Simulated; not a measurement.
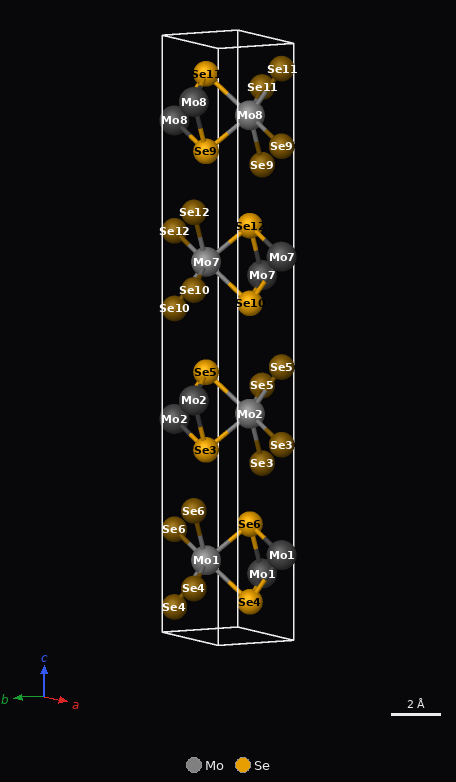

The structure as given in the input (ball-and-stick view of the cell of the calculation, seen at an oblique angle; neighbours outside the cell are drawn fainter; atoms are numbered from 1 in the order of the input).

# MoSe$_{2}$: a changed input and its effect

System: MoSe$_{2}$ (12 atoms in the cell).
Method of the first run: DFT LDA, scalar-relativistic, plane waves, PAW, spin-polarised.

The structure derives from an entry of the Crystallography Open Database. Text and figures count atoms from 1; the logs count them from 0 in places.

**The input, the first run**
```yaml
crystal:
  lattice:
    - [3.2484348285, 0.0, 0.0]
    - [-1.6242174143, 2.813227084, 0.0]
    - [0.0, 0.0, 25.4793200521]
  atoms:
    - { symbol: Mo, position: [0.3333333333, 0.6666666667, 0.125], spin: 2.0 }
    - { symbol: Mo, position: [0.6666666667, 0.3333333333, 0.375], spin: 2.0 }
    - { symbol: Se, position: [0.3333333333, 0.6666666667, 0.3099508288] }
    - { symbol: Se, position: [0.6666666667, 0.3333333333, 0.0599508288] }
    - { symbol: Se, position: [0.3333333333, 0.6666666667, 0.4400491712] }
    - { symbol: Se, position: [0.6666666667, 0.3333333333, 0.1900491712] }
    - { symbol: Mo, position: [0.3333333333, 0.6666666667, 0.625], spin: -2.0 }
    - { symbol: Mo, position: [0.6666666667, 0.3333333333, 0.875], spin: -2.0 }
    - { symbol: Se, position: [0.3333333333, 0.6666666667, 0.8099508288] }
    - { symbol: Se, position: [0.6666666667, 0.3333333333, 0.5599508288] }
    - { symbol: Se, position: [0.3333333333, 0.6666666667, 0.9400491712] }
    - { symbol: Se, position: [0.6666666667, 0.3333333333, 0.6900491712] }
basis:
  ecutwfc: 420
  ecutrho_ratio: 4
kpoints:
  mp_grid: { grid: [8, 8, 1] }
hamiltonian:
  xc: lda
scf:
  occupations: { method: gaussian, width: 0.05 }
  lower_state_search: "off"
output:
  forces: true
  stress: true
  eigenvalues: true
  populations: true
magnetization:
  spin_polarized: true
```

Command:
```bash
dft run input.yaml --threads 4 --pin off --max-ram 10240MiB --backend cpu --events-out ev --progress --plain --runs-dir out
```

Hardware: 4 threads of Arm Neoverse V2, 24 GiB of memory available, shared host.

**Output, shortened to warnings, some set-up lines, iterations and results (the first run)**
```
WARN: the starting moments were not kept: the SCF closed with an absolute magnetisation of 3.1e-5 μB, where they sum to 8 μB in size (4 sites). That is at most 0.1 of that sum. Measured as dr2_m measures the in/out step, that magnetisation stands 2.7e-11 eV from none, at or under the dr2_threshold of 1.0e-7 eV: it is no larger than a step whose dr2_m would equal this threshold. The system may …
Basis set: ecut = 420 eV, 4633 PW (Γ)
Symmetry: 12 space group operations
k-points: 10 of 64
Initial density: superposition of atomic densities (chi_scale 0.1, normalization cell)
[...]
SCF iter   1: F=—  HF=-62448.449652 eV  |F-HF|=—  |Δ(HF+E_count)|=         —  Δρ=6.34e-2 (↑6.34e-2 ↓6.34e-2)  dr2=1.64e1  dr2_m=5.87e0  M=0.000 μB ∫|m|=1.837 μB  β_m=0.30  …
SCF iter   2: F=—  HF=-62446.317557 eV  |F-HF|=—  |Δ(HF+E_count)|=    2.13e0  Δρ=4.10e-2 (↑4.10e-2 ↓4.10e-2)  dr2=3.30e0  dr2_m=2.96e0  M=0.000 μB ∫|m|=1.629 μB  β_m=0.30  …
SCF iter   3: F=—  HF=-62446.052764 eV  |F-HF|=—  |Δ(HF+E_count)|=   2.65e-1  Δρ=2.85e-2 (↑2.85e-2 ↓2.85e-2)  dr2=1.37e0  dr2_m=1.56e0  M=0.000 μB ∫|m|=1.341 μB  β_m=0.30  …
SCF iter   4: F=—  HF=-62445.940993 eV  |F-HF|=—  |Δ(HF+E_count)|=   1.12e-1  Δρ=2.00e-2 (↑2.00e-2 ↓2.00e-2)  dr2=7.33e-2  dr2_m=8.40e-1  M=0.000 μB ∫|m|=1.052 μB  β_m=0.30  …
SCF iter   5: F=—  HF=-62446.071448 eV  |F-HF|=—  |Δ(HF+E_count)|=   1.30e-1  Δρ=1.47e-2 (↑1.47e-2 ↓1.47e-2)  dr2=2.14e-2  dr2_m=4.58e-1  M=0.000 μB ∫|m|=0.833 μB  β_m=0.30  …
[... 5 lines ...]
SCF iter  11: F=—  HF=-62446.248651 eV  |F-HF|=—  |Δ(HF+E_count)|=   6.75e-6  Δρ=8.19e-5 (↑8.19e-5 ↓8.19e-5)  dr2=4.36e-6  dr2_m=1.39e-5  M=0.000 μB ∫|m|=0.010 μB  β_m=0.89  …
SCF iter  12: F=—  HF=-62446.248667 eV  |F-HF|=—  |Δ(HF+E_count)|=   1.58e-5  Δρ=5.90e-6 (↑5.90e-6 ↓5.90e-6)  dr2=2.54e-7  dr2_m=4.25e-8  M=0.000 μB ∫|m|=0.001 μB  β_m=0.78  …
SCF iter  13: F=-62446.248667 eV  HF=-62446.248667 eV  |F-HF|=3.92e-9  |Δ(HF+E_count)|=   1.80e-7  Δρ=2.40e-6 (↑2.40e-6 ↓2.40e-6)  dr2=8.66e-8  dr2_m=1.95e-9  M=0.000 μB …
SCF iter  14: F=-62446.248667 eV  HF=-62446.248667 eV  |F-HF|=2.17e-8  |Δ(HF+E_count)|=   2.50e-8  Δρ=8.41e-7 (↑8.41e-7 ↓8.41e-7)  dr2=2.93e-8  dr2_m=1.72e-10  M=0.000 μB …
SCF 1 converged in 14 iterations: F = -62446.248667 eV  dr2 = 2.93e-8
SCF converged after 14 iterations
Magnetization: 0.0000 μB (92.0000 up, 92.0000 down)
Absolute magnetization: 0.0000 μB (∫|ρ↑−ρ↓|, with the PAW one-centre terms)
Spin contamination: 0.0000 ħ² per cell (⟨S²⟩ above its minimum at these occupations)
Per-site moments (μB) at R_I (Å): [(-3.2211266844557005e-6, 1.0324411388645502), (-3.221126684406718e-6, 1.03244113886455), (1.3057767221348482e-6, 1.03244113886455), (1.2727630676113739e-6, 1.0324411388645502), (1.2727630678149248e-6, 1.0324411388645502), (1.3057767220377657e-6, …
Free energy (F): -62446.248667 eV
Harris-Foulkes:  -62446.248667 eV  (|F-HF|=2.17e-8)
Internal energy: -62446.248667 eV  (E = F + TS)
E sigma→0 (E₀):  -62446.248667 eV
Fermi energy:    13.255256 eV
--- Per-component energies (eV) ---
  E_band       = -3200.102764
  E_kinetic    = 2734.283588
  E_local      = -23091.291823  (includes V_loc(G=0)·N_el)
  E_nonlocal   = -4118.303538
  E_hartree    = 10936.761419
  E_xc         = -1567.279915
  E_vxc        = -1714.045520  (∫ρ·V_xc dr)
  E_paw        = -26974.958489  (= ΣΔE_a)
  E_vpaw       = 1115.740498  (= ΣTr[D̂ρ^β])
  E_aug_tail   = -0.004830  (compensation charges beyond the density's cutoff)
  E_ewald      = -20385.085242
  E_core_change = 19.630163  (= ΣΔE_core)
  E_smearing   = -0.000000  (= −TS)
  E_closure    = 0.000000  (closes the sum)
  Σ components = -62446.248667   (vs F -62446.248667, Δ=0.00e0)
--- Forces (eV/Å), atoms counted from 1 ---
  atom   1  Mo    -0.00000000    -0.00000000     0.00003034
  atom   2  Mo     0.00000000     0.00000000    -0.00003034
  atom   3  Se     0.00000000     0.00000000     0.00132085
  atom   4  Se    -0.00000000    -0.00000000     0.00130609
  atom   5  Se     0.00000000     0.00000000    -0.00130609
  atom   6  Se    -0.00000000     0.00000000    -0.00132085
  atom   7  Mo    -0.00000000    -0.00000000     0.00003034
  atom   8  Mo     0.00000000     0.00000000    -0.00003034
  atom   9  Se     0.00000000     0.00000000     0.00132085
  atom  10  Se    -0.00000000    -0.00000000     0.00130609
  atom  11  Se     0.00000000     0.00000000    -0.00130609
  atom  12  Se    -0.00000000    -0.00000000    -0.00132085
  max |Σ_I F_I| component: 6.94e-18 eV/Å
--- Stress (GPa, compression-positive) ---
       -0.011353       0.000000      -0.000000
        0.000000      -0.011353      -0.000000
       -0.000000      -0.000000      -0.006980
  P = ⅓ Tr σ = -0.0099 GPa (-0.099 kbar)
[...]
```

For the second run the input was changed thus:
```diff
-    - { symbol: Mo, position: [0.3333333333, 0.6666666667, 0.625], spin: -2.0 }
-    - { symbol: Mo, position: [0.6666666667, 0.3333333333, 0.875], spin: -2.0 }
+    - { symbol: Mo, position: [0.3333333333, 0.6666666667, 0.625], spin: 2.0 }
+    - { symbol: Mo, position: [0.6666666667, 0.3333333333, 0.875], spin: 2.0 }
```

How does the second run compare with the first run?

The energy is the same within 0.01 meV per atom. The number of SCF iterations is the same. On the same kind of shared host the second run took about 1.5 times as long.

**Output, shortened to warnings, some set-up lines, iterations and results (the second run)**
```
WARN: the starting moments were not kept: the SCF closed with an absolute magnetisation of 3.2e-5 μB, where they sum to 8 μB in size (4 sites). That is at most 0.1 of that sum. Measured as dr2_m measures the in/out step, that magnetisation stands 2.9e-11 eV from none, at or under the dr2_threshold of 1.0e-7 eV: it is no larger than a step whose dr2_m would equal this threshold. The system may …
Basis set: ecut = 420 eV, 4633 PW (Γ)
Symmetry: 48 space group operations
k-points: 10 of 64
Initial density: superposition of atomic densities (chi_scale 0.1, normalization cell)
[...]
SCF iter   1: F=—  HF=-62448.442061 eV  |F-HF|=—  |Δ(HF+E_count)|=         —  Δρ=8.16e-2 (↑8.16e-2 ↓3.76e-2)  dr2=1.64e1  dr2_m=5.90e0  M=0.001 μB ∫|m|=1.852 μB  β_m=0.30  …
SCF iter   2: F=—  HF=-62446.315637 eV  |F-HF|=—  |Δ(HF+E_count)|=    2.13e0  Δρ=4.75e-2 (↑4.75e-2 ↓3.33e-2)  dr2=3.30e0  dr2_m=2.98e0  M=0.000 μB ∫|m|=1.643 μB  β_m=0.30  …
SCF iter   3: F=—  HF=-62446.053078 eV  |F-HF|=—  |Δ(HF+E_count)|=   2.63e-1  Δρ=2.94e-2 (↑2.94e-2 ↓2.78e-2)  dr2=1.37e0  dr2_m=1.57e0  M=0.000 μB ∫|m|=1.346 μB  β_m=0.30  …
SCF iter   4: F=—  HF=-62445.942658 eV  |F-HF|=—  |Δ(HF+E_count)|=   1.10e-1  Δρ=2.07e-2 (↑2.07e-2 ↓1.92e-2)  dr2=7.49e-2  dr2_m=8.41e-1  M=0.000 μB ∫|m|=1.058 μB  β_m=0.30  …
SCF iter   5: F=—  HF=-62446.072665 eV  |F-HF|=—  |Δ(HF+E_count)|=   1.30e-1  Δρ=1.54e-2 (↑1.40e-2 ↓1.54e-2)  dr2=2.16e-2  dr2_m=4.57e-1  M=0.000 μB ∫|m|=0.837 μB  β_m=0.30  …
[... 5 lines ...]
SCF iter  11: F=—  HF=-62446.248652 eV  |F-HF|=—  |Δ(HF+E_count)|=   4.19e-6  Δρ=8.55e-5 (↑7.35e-5 ↓8.55e-5)  dr2=4.38e-6  dr2_m=1.32e-5  M=0.000 μB ∫|m|=0.010 μB  β_m=0.89  …
SCF iter  12: F=—  HF=-62446.248667 eV  |F-HF|=—  |Δ(HF+E_count)|=   1.50e-5  Δρ=6.55e-6 (↑6.55e-6 ↓5.86e-6)  dr2=2.49e-7  dr2_m=5.11e-8  M=0.000 μB ∫|m|=0.001 μB  β_m=0.79  …
SCF iter  13: F=-62446.248667 eV  HF=-62446.248667 eV  |F-HF|=5.65e-9  |Δ(HF+E_count)|=   1.69e-7  Δρ=2.44e-6 (↑2.30e-6 ↓2.44e-6)  dr2=8.17e-8  dr2_m=2.01e-9  M=0.000 μB …
SCF iter  14: F=-62446.248667 eV  HF=-62446.248667 eV  |F-HF|=1.32e-9  |Δ(HF+E_count)|=   2.23e-8  Δρ=6.67e-7 (↑6.67e-7 ↓6.57e-7)  dr2=5.90e-9  dr2_m=1.83e-10  M=0.000 μB …
SCF 1 converged in 14 iterations: F = -62446.248667 eV  dr2 = 5.90e-9
SCF converged after 14 iterations
Magnetization: 0.0000 μB (92.0000 up, 92.0000 down)
Absolute magnetization: 0.0000 μB (∫|ρ↑−ρ↓|, with the PAW one-centre terms)
Spin contamination: 0.0000 ħ² per cell (⟨S²⟩ above its minimum at these occupations)
Per-site moments (μB) at R_I (Å): [(-3.293141342293961e-6, 1.0324411388645502), (-3.2931413423692696e-6, 1.03244113886455), (1.3667884881502532e-6, 1.03244113886455), (1.366788488156028e-6, 1.0324411388645502), (1.3667884881410523e-6, 1.0324411388645502), (1.366788488319319e-6, 1.0324411388645502), …
Free energy (F): -62446.248667 eV
Harris-Foulkes:  -62446.248667 eV  (|F-HF|=1.32e-9)
Internal energy: -62446.248667 eV  (E = F + TS)
E sigma→0 (E₀):  -62446.248667 eV
Fermi energy:    13.255256 eV
--- Per-component energies (eV) ---
  E_band       = -3200.103404
  E_kinetic    = 2734.283628
  E_local      = -23091.292032  (includes V_loc(G=0)·N_el)
  E_nonlocal   = -4118.303951
  E_hartree    = 10936.761598
  E_xc         = -1567.279937
  E_vxc        = -1714.045543  (∫ρ·V_xc dr)
  E_paw        = -26974.958064  (= ΣΔE_a)
  E_vpaw       = 1115.740360  (= ΣTr[D̂ρ^β])
  E_aug_tail   = -0.004830  (compensation charges beyond the density's cutoff)
  E_ewald      = -20385.085242
  E_core_change = 19.630163  (= ΣΔE_core)
  E_smearing   = -0.000000  (= −TS)
  E_closure    = 0.000000  (closes the sum)
  Σ components = -62446.248667   (vs F -62446.248667, Δ=0.00e0)
--- Forces (eV/Å), atoms counted from 1 ---
  atom   1  Mo    -0.00000000    -0.00000000     0.00000000
  atom   2  Mo     0.00000000     0.00000000     0.00000000
  atom   3  Se     0.00000000     0.00000000     0.00131336
  atom   4  Se    -0.00000000    -0.00000000     0.00131336
  atom   5  Se     0.00000000     0.00000000    -0.00131336
  atom   6  Se    -0.00000000    -0.00000000    -0.00131336
  atom   7  Mo    -0.00000000    -0.00000000     0.00000000
  atom   8  Mo     0.00000000     0.00000000     0.00000000
  atom   9  Se     0.00000000     0.00000000     0.00131336
  atom  10  Se    -0.00000000    -0.00000000     0.00131336
  atom  11  Se     0.00000000     0.00000000    -0.00131336
  atom  12  Se    -0.00000000    -0.00000000    -0.00131336
  max |Σ_I F_I| component: 1.94e-17 eV/Å
--- Stress (GPa, compression-positive) ---
       -0.011353       0.000000       0.000000
        0.000000      -0.011353       0.000000
        0.000000       0.000000      -0.006987
  P = ⅓ Tr σ = -0.0099 GPa (-0.099 kbar)
--- Löwdin populations: 12 sites ---
[...]
```

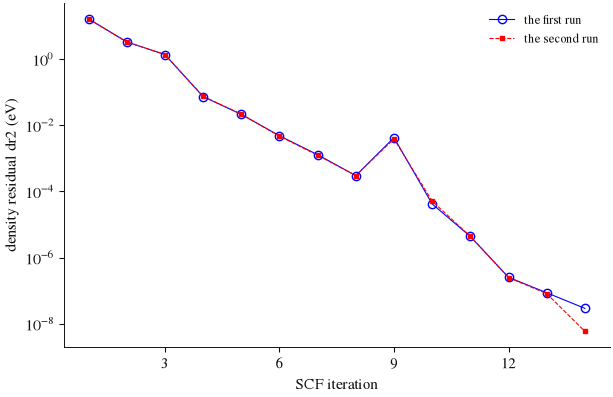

Convergence of the two runs: density residual dr2 against the SCF iteration. The first run takes 14 iterations in all, and the second run takes 14.

**The two runs side by side**

```csv
quantity,the first run,the second run
outcome,converged,converged
free energy per atom (eV),−5203.8541,−5203.8541
gap on the mesh (eV),0.83,0.83
net moment of the cell (μB),0.00,0.00
absolute moment of the cell (μB),0.00,0.00
pressure (GPa),−0.01,−0.01
largest force (eV/Å),0.001,0.001
SCF iterations,14,14
irreducible k-points,10,10
plane waves at Γ,4633,4633
wall time (shared host),7.7 s,12 s
```

For both runs: Warnings: starting moments were lost or changed.
